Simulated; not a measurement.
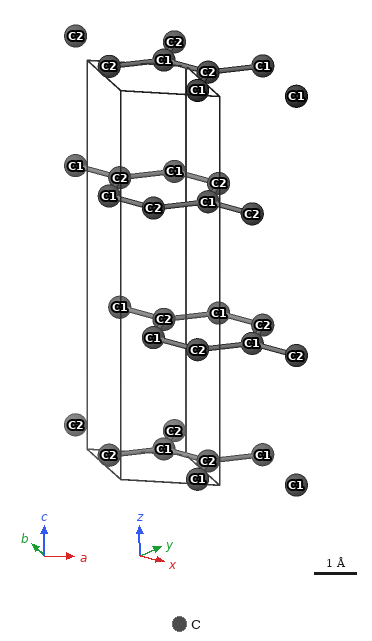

Energy scan for solid C (C2/m), in which the cell is strained in shear in the xy plane, with the atoms kept at their fractional coordinates. x, y and z are the Cartesian axes of the input. The picture shows the reference cell. Style: ball-and-stick. Shown: the conventional cell (3 times the calculation's cell), repeated 2 × 2 × 1 with one cell outlined, slightly off an axis. Lengths and directions refer to the drawn axes.

These are results of DFT LDA, scalar-relativistic, plane waves, PAW, not measurements. (plane-wave cutoff 420 eV; k-point mesh 14 × 14 × 8; occupations gaussian; smearing width 0.05 eV; no spin polarisation). Energies (free energies at the smearing named) are counted from the relaxed crystal.

The input:
```yaml
crystal:
  lattice:
    - [2.1172982844, -1.2224340469, -0.0115975247]
    - [2.1172982844, 1.2224340469, -0.0115975247]
    - [-1.3916690928, 0.0, 3.3373019203]
  atoms:
    - { symbol: C, position: [0.8333830096, 0.8333830096, 0.0001497828] }
    - { symbol: C, position: [0.1666169904, 0.1666169904, 0.9998502172] }
basis:
  ecutwfc: 420
kpoints:
  mp_grid: { grid: [14, 14, 8] }
hamiltonian:
  xc: lda
scf:
  occupations: { method: gaussian, width: 0.05 }
output:
  forces: true
  stress: true
  eigenvalues: true
  write_density: true
  write_potential: true
  elf: true
  volumetric_format: npy
```

Command:
```bash
dft run input.yaml --threads 1 --pin off --max-ram 2560MiB --backend cpu --events-out ev --progress --plain --runs-dir out
```

Give the energy at each point (the strain: −0.040, −0.030, −0.020, −0.010, 0.000, 0.005, 0.010, 0.015, 0.020, 0.025, 0.030, 0.035, 0.040).

Answer.
```
engineering shear strain  ΔE (meV/atom)
                  −0.040           20.5
                  −0.030           11.5
                  −0.020            5.1
                  −0.010            1.3
                   0.000            0.0
                   0.005            0.3
                   0.010            1.3
                   0.015            2.9
                   0.020            5.1
                   0.025            8.0
                   0.030           11.5
                   0.035           15.7
                   0.040           20.5
```

Points that are alike by symmetry were computed once.

Of the computed points the lowest is at the strain 0.00, 0.0 meV/atom. The curvature at zero strain, (1/V) d²E/dε², is about 480 GPa; it is C₆₆ with clamped ions. The distortion takes the space group from C2/m to P-1. At the strain −0.04 the cell of the drawing goes a 2.445 → 2.403 Å, b 2.445 → 2.487 Å.

Limits of the set-up: without a dispersion correction the spacing of layers or molecules that only dispersion holds together is unreliable.

Run times: 9 of the runs behind this (LDA single point; inputs of 2 atoms) needed 2.8 to 4.7 s of wall time each (median 3.1 s), on one thread of virtual AMD Turin (Zen 5). The hosts were shared, and the program was a development build.
